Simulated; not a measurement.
**H2W2O7: density, localisation and related maps**

Input file:

```
crystal:
  lattice:
    - [0.0, 5.214186, 5.213129]
    - [5.210436, 0.0, 5.213129]
    - [5.210436, 5.214186, 0.0]
  atoms:
    - { symbol: H, position: [0.930508, 0.722101, 0.164149] }
    - { symbol: H, position: [0.722101, 0.930508, 0.183242] }
    - { symbol: H, position: [0.066758, 0.085851, 0.527899] }
    - { symbol: H, position: [0.085851, 0.066758, 0.319492] }
    - { symbol: W, position: [0.499165, 0.498542, 0.251702] }
    - { symbol: W, position: [0.499409, 0.998298, 0.751458] }
    - { symbol: W, position: [0.498542, 0.499165, 0.750591] }
    - { symbol: W, position: [0.998298, 0.499409, 0.750835] }
    - { symbol: O, position: [0.808142, 0.44228, 0.691948] }
    - { symbol: O, position: [0.44228, 0.808142, 0.05763] }
    - { symbol: O, position: [0.80851, 0.80851, 0.69149] }
    - { symbol: O, position: [0.443419, 0.443419, 0.056581] }
    - { symbol: O, position: [0.807769, 0.44297, 0.057308] }
    - { symbol: O, position: [0.44297, 0.807769, 0.691953] }
    - { symbol: O, position: [0.19237, 0.558052, 0.80772] }
    - { symbol: O, position: [0.558052, 0.19237, 0.441858] }
    - { symbol: O, position: [0.193419, 0.193419, 0.806581] }
    - { symbol: O, position: [0.55851, 0.55851, 0.44149] }
    - { symbol: O, position: [0.192692, 0.558047, 0.442231] }
    - { symbol: O, position: [0.558047, 0.192692, 0.80703] }
    - { symbol: O, position: [0.883312, 0.883312, 0.116688] }
    - { symbol: O, position: [0.133312, 0.133312, 0.366688] }
kpoints:
  mp_grid: { grid: [4, 4, 4] }
scf:
  occupations: { method: fermi_dirac, width: 0.02 }
hamiltonian:
  xc: pbe
  pseudopotentials: { kind: paw }
output:
  forces: true
  stress: true
  populations: true
  efg:
    quadrupole_moments_barn: { H: 0.00285783, O: -0.02558 }
    contact_densities: true
  write_density: true
  write_potential: true
  elf: true
  volumetric_format: npy
```

Launched as:

```sh
dft run input.yaml --threads 1 --pin off --max-ram 2560MiB --backend cpu --events-out ev --progress --plain --runs-dir out
```

Space group Fdd2; a cell that goes back to a database of computed crystals (as listed there, or changed since), not necessarily the ambient phase; not relaxed (largest force 0.5 eV/Å); computed pressure about −5 GPa in this cell.

Theory: DFT, PBE, plane-wave PAW, default files, scalar-relativistic.

Core electrons are frozen (PAW), and the valence fields are smoothed inside the atomic spheres.

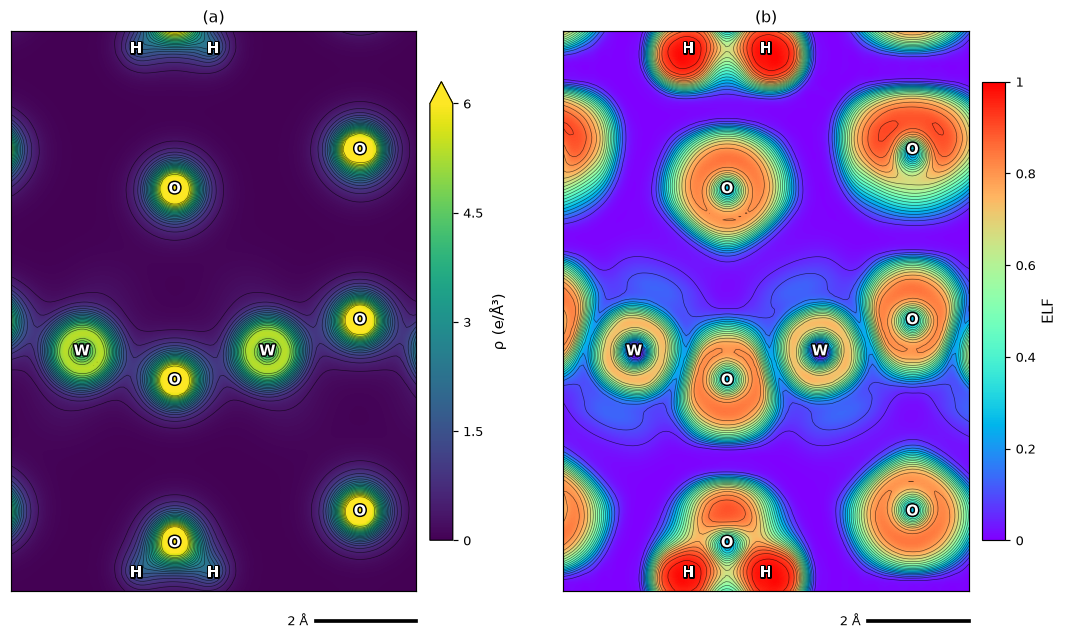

Figure 1. (a) valence charge density (pseudo); (b) electron localisation function on the (11̄0) plane of the calculation cell.

Question: What does the map show?

Answer:
- The plane passes through H, W and O nuclei.
- O–H (0.97 Å): the density is about 3.7 e/Å³ at the midpoint; the ELF climbs to about 1 towards the hydrogen, as it does in any bond to H; a covalent bond by its length.
- W–O (1.94 Å): the density is about 1 e/Å³ at the midpoint; the ELF peaks at about 0.80 in the valence shell of O, 0.6 Å from its nucleus, and drops to about 0.25 between the two atoms.
- Between the atoms the lowest density in this plane is 0.005 e/Å³.
- The ELF also peaks beside O, away from the bonds: lone-pair regions.
- The features right at W lie inside the PAW spheres, where the map follows smoothed inner orbitals and isn't to be read closely.

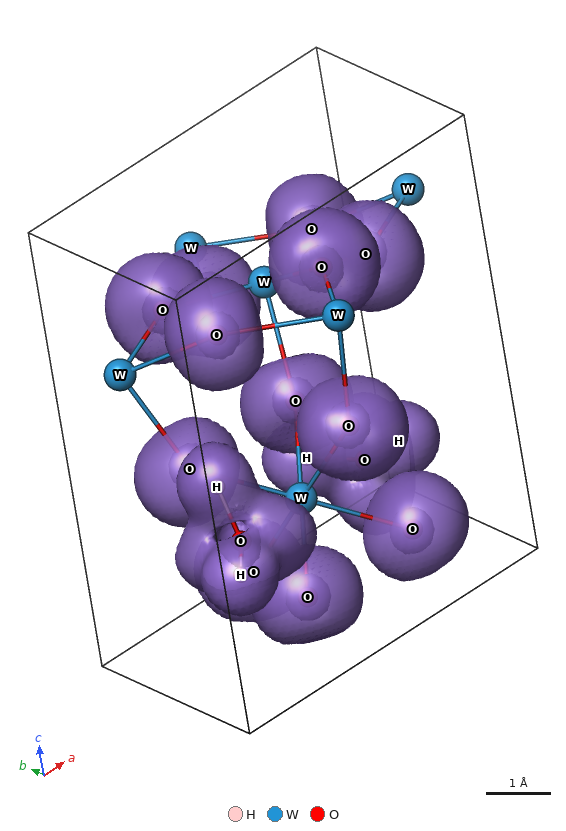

Figure 2. Isosurface of the electron localisation function at 0.7 (purple), seen slightly off an axis. Only the valence region is drawn (cores and ρ < 0.01 e/Å³ removed). Sticks mark near contacts.

Question: Describe the localisation domains.

Answer: The surface consists of twelve regions wrapped around O (the valence shell of each) and two joined regions spread over several atoms (H, O), in which their bonds and any lone pairs are merged, counted in one cell of 22 atoms. Any copies at cell faces, edges or corners count once. Along the contacts the grid gives the following. W–O (1.93 Å): the ELF peaks at about 0.80 in the valence shell of O, 0.6 Å from its nucleus, and drops to about 0.25 between the two atoms.

Question: Metal or insulator at this level of theory?

Answer: It is gapped, with a Kohn–Sham gap of 1.6 eV at the computed k-points, an upper bound to the gap of this method.

Cost: the run behind this (22 atoms in its input) took 83 s (wall time) on one thread of Arm Neoverse V2. The host was shared, so the time is rough. The program was a development build.
